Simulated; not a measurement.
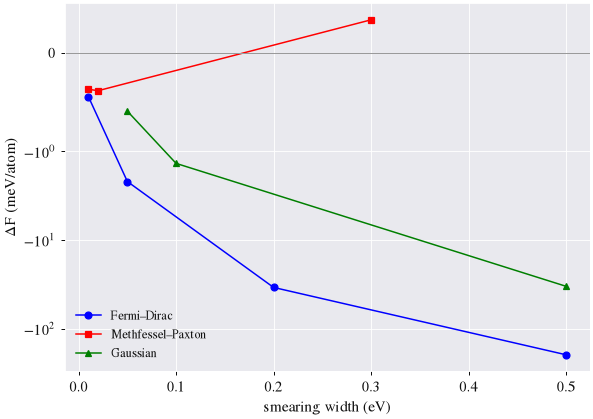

Free energy against smearing width for several smearing schemes.
System: BaAlSi (P-6m2, 3 atoms in the cell).
Method: DFT PBE, scalar-relativistic, plane waves, PAW; cutoff 420 eV, 12×12×8 k-mesh.
ΔF is counted from the tetrahedron result.

Which schemes tolerate a large width?

Answer. Fermi–Dirac smearing: −200 meV/atom at 0.5 eV. Methfessel–Paxton smearing: within 1 meV/atom of zero at 0.3 eV. Gaussian smearing: −33 meV/atom at 0.5 eV. Fermi–Dirac and Gaussian smearing lower the free energy by a term of second order in the width, Fermi–Dirac the more as its tails are broader at the same width; Methfessel–Paxton and cold smearing are built to cancel that term.

Cost: 11 timed runs behind this (PBE single point; inputs of 3 atoms) took 5.4 to 7.8 s of wall time each (median 5.5 s), on 2 threads (processor not recorded). The program was a development build.
